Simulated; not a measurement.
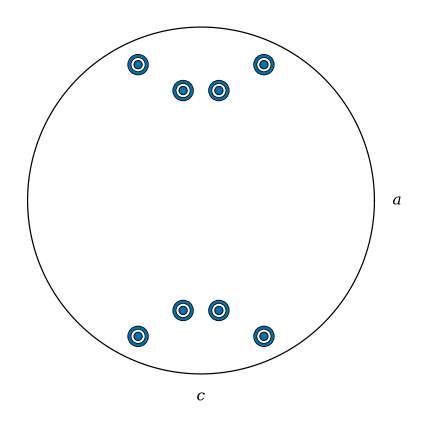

Stereographic projection: filled dots lie in the upper hemisphere, open rings in the lower. The b axis points at the viewer. The poles are all faces of one general form. Computed from the symmetry operations of a computed or model structure of composition Ta2Si.

> Identify the point group and its elements.

4/mmm (D4h), order 16, tetragonal system: one fourfold axis, four twofold axes, five mirror planes, an inversion centre.

> Can such a crystal be piezoelectric, pyroelectric or chiral?

It is centrosymmetric, so neither piezoelectric nor pyroelectric; it is not chiral.

Run time: the PBE+D3(BJ) cell relaxation behind this took 4 min (wall time) on one thread of Arm Neoverse N1. Shared host; development build.
